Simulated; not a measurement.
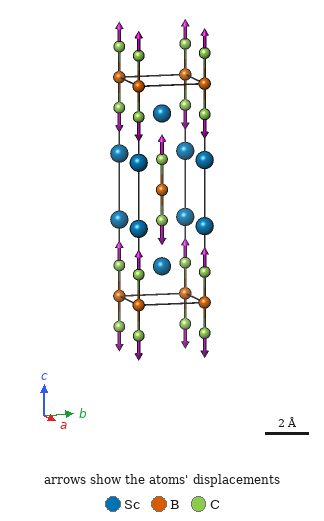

One vibrational mode of solid Sc2BC2 at the zone centre. The purple arrows are the displacements of the atoms (eigenvector over the root of the mass), of arbitrary overall length and sign. Style: ball-and-stick. Shown: the conventional cell (2 times the calculation's cell), slightly off an axis. Lengths and directions refer to the drawn axes. Only the shorter bonds are drawn.

All numbers below come from DFT LDA, scalar-relativistic, plane waves, PAW.

Input file:
```yaml
crystal:
  lattice:
    - [-1.6341665313, 1.6341665313, 5.2533367882]
    - [1.6341665313, -1.6341665313, 5.2533367882]
    - [1.6341665313, 1.6341665313, -5.2533367882]
  atoms:
    - { symbol: Sc, position: [0.3490904133, 0.3490904133, 0.0] }
    - { symbol: Sc, position: [0.6509095867, 0.6509095867, 0.0] }
    - { symbol: B, position: [0.0, 0.0, 0.0] }
    - { symbol: C, position: [0.1399547151, 0.1399547151, 0.0] }
    - { symbol: C, position: [0.8600452849, 0.8600452849, 0.0] }
basis:
  ecutwfc: 420
kpoints:
  mp_grid: { grid: [16, 16, 16] }
hamiltonian:
  xc: lda
scf:
  occupations: { method: fermi_dirac, width: 0.15 }
output:
  eigenvalues: true
phonons:
  method: dfpt
  eigenvectors: true
```

Run as
```bash
dft run input.yaml --threads 1 --pin off --max-ram 3072MiB --backend cpu --events-out ev --progress --plain --runs-dir out
```

The frequencies depend somewhat on the k-mesh and the smearing.

### Give the symmetry, activity and frequency of this mode.

This is the A₁g mode at 928 cm⁻¹, optical level 7 of 8, counted from below, Raman-active by symmetry. The B atoms stay at rest; the Sc atoms hardly move; all motion is along c; atoms of one kind move against one another, with no net shift of their sublattice; it stretches short B–C bonds (1.47 Å).
